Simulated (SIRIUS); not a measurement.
# GaSb (F-43m) in SIRIUS: equation of state

Aim: energy against volume of GaSb in PBEsol, for its equilibrium volume and stiffness.

All numbers are computed with SIRIUS 7.10.0; they aren't measurements. Logs are shortened: lines on timing, memory, paths and dates and some standing lists are left out, and cuts for length are marked. The log counts tension as positive stress, the text compression.

## Step 1: The structure

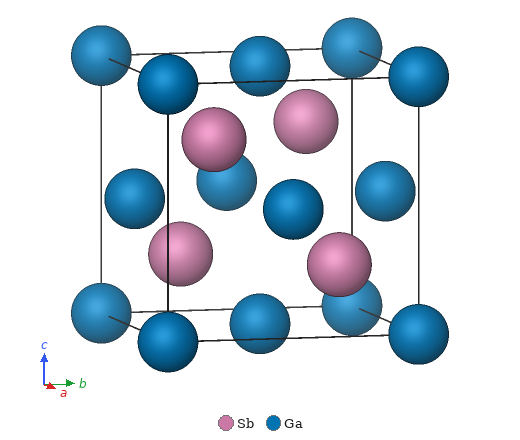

The structure, seen slightly off an axis (antimony pink, gallium blue).

## Step 2: Single point, PBEsol, 26.91 Å³/atom (volume scaled by 0.94)

The input, sirius.json:

```json
{
  "control": {
    "processing_unit": "cpu",
    "verbosity": 2,
    "num_bands_to_print": 22,
    "print_forces": true,
    "print_stress": true
  },
  "parameters": {
    "electronic_structure_method": "pseudopotential",
    "xc_functionals": ["XC_GGA_X_PBE_SOL", "XC_GGA_C_PBE_SOL"],
    "gk_cutoff": 9.0,
    "pw_cutoff": 18.0,
    "ngridk": [8, 8, 8],
    "shiftk": [0, 0, 0],
    "smearing": "fermi_dirac",
    "smearing_width": 0.0018374661,
    "num_bands": 22,
    "num_mag_dims": 0,
    "num_dft_iter": 100,
    "energy_tol": 1e-08,
    "density_tol": 1e-06
  },
  "iterative_solver": {
    "type": "davidson",
    "min_tolerance": 1e-09,
    "tolerance_scale": [0.1, 0.25]
  },
  "mixer": {
    "type": "anderson",
    "beta": 0.7,
    "max_history": 8
  },
  "settings": {
    "tol_ne": 1e-10,
    "pseudo_grid_cutoff": 6.5
  },
  "unit_cell": {
    "lattice_vectors": [
      [0.0, 5.662666201151, 5.662666201151],
      [5.662666201151, 0.0, 5.662666201151],
      [5.662666201151, 5.662666201151, 0.0]
    ],
    "atom_coordinate_units": "lattice",
    "atom_types": ["Sb", "Ga"],
    "atom_files": {
      "Ga": "Ga.json",
      "Sb": "Sb.json"
    },
    "atoms": {
      "Sb": [
        [0.75, 0.75, 0.75]
      ],
      "Ga": [
        [0.0, 0.0, 0.0]
      ]
    }
  }
}
```

Potentials or basis: PseudoDojo 0.4.1 PBEsol standard (scalar relativistic).

On the command line:

```bash
upf_to_json Ga.upf
upf_to_json Sb.upf
OMP_NUM_THREADS=1 sirius.scf --input=sirius.json --output=out.json --task=0
```

What it wrote:

```text
[info] SIRIUS version : 7.10.0
[info] number of MPI ranks           : 1
[info] MPI grid                      : 1 1
[info] maximum number of OMP threads : 1
[fft] FFT context for density and potential
[fft] =====================================
[fft]   comm size                             : 1
[fft]   plane wave cutoff                     : 18
[fft]   grid size                             : 48 48 48   total : 110592
[fft]   grid limits                           : -23 24   -23 24   -23 24
[fft]   number of G-vectors within the cutoff : 17875
[fft]   local number of G-vectors             : 17875
[fft]   number of G-shells                    : 957
[fft] FFT context for coarse grid
[fft] =====================================
[fft]   comm size                             : 1
[fft]   plane wave cutoff                     : 18
[fft]   grid size                             : 48 48 48   total : 110592
[fft]   grid limits                           : -23 24   -23 24   -23 24
[fft]   number of G-vectors within the cutoff : 17875
[fft]   local number of G-vectors             : 17875
[fft]   number of G-shells                    : 957
[unit cell] lattice vectors
[unit cell]   a1 :       0.0000000000      5.6626662012      5.6626662012
[unit cell]   a2 :       5.6626662012      0.0000000000      5.6626662012
[unit cell]   a3 :       5.6626662012      5.6626662012      0.0000000000
[unit cell] reciprocal lattice vectors
[unit cell]   b1 :      -0.5547903659      0.5547903659      0.5547903659
[unit cell]   b2 :       0.5547903659     -0.5547903659      0.5547903659
[unit cell]   b3 :       0.5547903659      0.5547903659     -0.5547903659
[unit cell] unit cell volume :       363.15571357 [a.u.^3]
[unit cell] 1/sqrt(omega)    :         0.05247513
[unit cell] MT volume        :         0.00000000 ( 0.00%)
[unit cell] IT volume        :       363.15571357 (100.00%)
[unit cell] number of atom types : 2
[unit cell] type id : 0 symbol : Sb mt_radius :  14.330000 num_atoms : 1
[unit cell] type id : 1 symbol : Ga mt_radius :  19.010000 num_atoms : 1
[unit cell] total number of atoms : 2
[unit cell] number of symmetry classes : 2
[unit cell] number of PAW atoms : 0
[unit cell] atom id  type id  class id             position                      vector_field
[unit cell] ------------------------------------------------------------------------------------------
[unit cell]      0        0        0      0.75000   0.75000   0.75000      0.00000   0.00000   0.00000
[unit cell]      1        1        1      0.00000   0.00000   0.00000      0.00000   0.00000   0.00000
[unit cell] atom id         position (Cartesian, a.u.)
[unit cell] ---------------------------------------------
[unit cell]      0       8.493999    8.493999    8.493999
[unit cell]      1       0.000000    0.000000    0.000000
[unit cell] class id : 0 atom id : 0
[unit cell] class id : 1 atom id : 1
[unit cell] minimum bond length:     4.904013
[unit cell] total number of pseudo wave-functions: 18
[sym] space group number   : 216
[... 316 lines left out ...]
[find] Total energy                   :    -167.14193774 (Ha),    -334.28387548 (Ry)
[find] Free energy (E-TS)             :    -167.14194108 (Ha),    -334.28388216 (Ry)
[find] band gap (eV)                  :       0.42331612
[find] Efermi                         :       0.34057404
[find] iteration : 10, RMS : 1.994173184733e-08, energy difference : -3.527702574502e-10
[find] Hartree energy of density residual : 3.326653250504e-14
[find] bands are converged : true
[find] iterative solver converged : true
[find] converged after 11 SCF iterations!
[find] Charges and magnetic moments
[find] --------------------------------------------------------------------------------
[find] total charge          : 28.000000
[find] Energy
[find] --------------------------------------------------------------------------------
[find] valence_eval_sum               :      -8.36977454
[find] <rho|V^{XC}>                   :     -27.29160536
[find] <rho|E^{XC}>                   :     -43.24047183
[find] <mag|B^{XC}>                   :       0.00000000
[find] <rho|V^{H}>                    :      98.52708291
[find] one-electron contribution      :     -79.60525209 (Ha),    -159.21050418 (Ry)
[find] hartree contribution           :      49.26354145
[find] xc contribution                :     -43.24047183
[find] ewald contribution             :     -93.55975658
[find] PAW contribution               :       0.00000000
[find] smearing (-TS)                 :      -0.00000334
[find] SCF correction                 :       0.00000130
[find] Total energy                   :    -167.14193774 (Ha),    -334.28387548 (Ry)
[find] Free energy (E-TS)             :    -167.14194108 (Ha),    -334.28388216 (Ry)
[find] band gap (eV)                  :       0.42331612
[find] Efermi                         :       0.34057404
[ground_state] === stress tensor components [kbar] ===
[ground_state] === stress_kin ===
[ground_state] -62511.341130    0.000000    0.000000
[ground_state]     0.000000-62511.341130   -0.000000
[ground_state]     0.000000   -0.000000-62511.341130
[ground_state] === stress_har ===
[ground_state] -13303.597559    0.000000    0.000000
[ground_state]     0.000000-13303.597559   -0.000000
[ground_state]     0.000000   -0.000000-13303.597559
[ground_state] === stress_ewald ===
[ground_state] 25265.770842   -0.000000    0.000000
[ground_state]    -0.00000025265.770842    0.000000
[ground_state]     0.000000    0.00000025265.770842
[ground_state] === stress_vloc ===
[ground_state]  6335.160822   -0.000000    0.000000
[ground_state]    -0.000000 6335.160822    0.000000
[ground_state]     0.000000    0.000000 6335.160822
[ground_state] === stress_xc ===
[ground_state] -12726.432182    0.000000   -0.000000
[ground_state]     0.000000-12726.432182   -0.000000
[ground_state]    -0.000000   -0.000000-12726.432182
[ground_state] === stress_core ===
[ground_state] 20326.767561   -0.000000    0.000000
[ground_state]    -0.00000020326.767561    0.000000
[ground_state]     0.000000    0.00000020326.767561
[ground_state] === stress_nonloc ===
[ground_state] 36578.742565   -0.000000    0.000000
[ground_state]    -0.00000036578.742565    0.000000
[ground_state]     0.000000    0.00000036578.742565
[ground_state] === stress_us_nl ===
[ground_state] 36578.742565   -0.000000    0.000000
[ground_state]    -0.00000036578.742565    0.000000
[ground_state]     0.000000    0.00000036578.742565
[ground_state] === stress_total ===
[ground_state]   -34.929081    0.000000   -0.000000
[ground_state]     0.000000  -34.929081   -0.000000
[ground_state]    -0.000000   -0.000000  -34.929081
[ground_state] ==== total Forces in Ha/bohr =====
[ground_state] atom:    0, force:       0.0000000      0.0000000      0.0000000
[ground_state] atom:    1, force:      -0.0000000     -0.0000000      0.0000000
[ground_state] ==== ultrasoft contribution from Qij =====
[ground_state] atom:    0, force:       0.0000000      0.0000000      0.0000000
[ground_state] atom:    1, force:       0.0000000      0.0000000      0.0000000
[ground_state] ==== non-local contribution from Beta-projector =====
[ground_state] atom:    0, force:       0.0000000      0.0000000      0.0000000
[ground_state] atom:    1, force:       0.0000000      0.0000000      0.0000000
[ground_state] ==== contribution from local potential =====
[ground_state] atom:    0, force:       0.0000000      0.0000000      0.0000000
[ground_state] atom:    1, force:      -0.0000000      0.0000000      0.0000000
[ground_state] ==== contribution from core density =====
[ground_state] atom:    0, force:       0.0000000      0.0000000      0.0000000
[ground_state] atom:    1, force:       0.0000000      0.0000000      0.0000000
[ground_state] ==== Ewald forces from ions =====
[ground_state] atom:    0, force:      -0.0000000      0.0000000      0.0000000
[ground_state] atom:    1, force:       0.0000000     -0.0000000      0.0000000
[~DFT_ground_state] local op. applied: 16340
[~DFT_ground_state] evp. work count: 2949.01
[~DFT_ground_state] number of iterative solver steps: 1184
```

Wall time 66 s (1 thread of Arm Neoverse V1, shared host); peak memory 0.42 GiB.

Results:

| Property | Result |
| --- | --- |
| Free energy | -4548.1639 eV |
| Pressure | 3.5 GPa |
| Band gap on the k mesh | 0.42 eV |

Caveat: spin-orbit coupling is left out, which moves the levels of the heavy elements.

## Step 3: Single point, PBEsol, 27.48 Å³/atom (volume scaled by 0.96)

Changes to sirius.json since step 2:

```diff
@@ -39,5 +39,5 @@
     "lattice_vectors": [
-      [0.0, 5.662666201151, 5.662666201151],
-      [5.662666201151, 0.0, 5.662666201151],
-      [5.662666201151, 5.662666201151, 0.0]
+      [0.0, 5.702545446072, 5.702545446072],
+      [5.702545446072, 0.0, 5.702545446072],
+      [5.702545446072, 5.702545446072, 0.0]
     ],
```

Potentials or basis: PseudoDojo 0.4.1 PBEsol standard (scalar relativistic).

On the command line:

```bash
upf_to_json Ga.upf
upf_to_json Sb.upf
OMP_NUM_THREADS=1 sirius.scf --input=sirius.json --output=out.json --task=0
```

It took 76 s on 1 thread of Arm Neoverse V1, shared host; peak memory 0.41 GiB.

Results (log left out):

```yaml
Free_energy: -4548.1843 eV
Pressure: 2.1 GPa
Band_gap_on_the_k_mesh: 0.27 eV
```

Caveat: spin-orbit coupling is left out, which moves the levels of the heavy elements.

## Step 4: Single point, PBEsol, 28.05 Å³/atom (volume scaled by 0.98)

Changes to sirius.json since step 3:

```diff
@@ -39,5 +39,5 @@
     "lattice_vectors": [
-      [0.0, 5.702545446072, 5.702545446072],
-      [5.702545446072, 0.0, 5.702545446072],
-      [5.702545446072, 5.702545446072, 0.0]
+      [0.0, 5.741874588505, 5.741874588505],
+      [5.741874588505, 0.0, 5.741874588505],
+      [5.741874588505, 5.741874588505, 0.0]
     ],
```

On the command line:

```bash
upf_to_json Ga.upf
upf_to_json Sb.upf
OMP_NUM_THREADS=1 sirius.scf --input=sirius.json --output=out.json --task=0
```

Wall time 78 s (1 thread of Arm Neoverse V1, shared host); peak memory 0.43 GiB.

It converged, with:

```yaml
Free_energy: -4548.1954 eV
Pressure: 0.9 GPa
Band_gap_on_the_k_mesh: 0.12 eV
```

Caveat: spin-orbit coupling is left out, which moves the levels of the heavy elements.

(Part 1 of 2 ends here.)
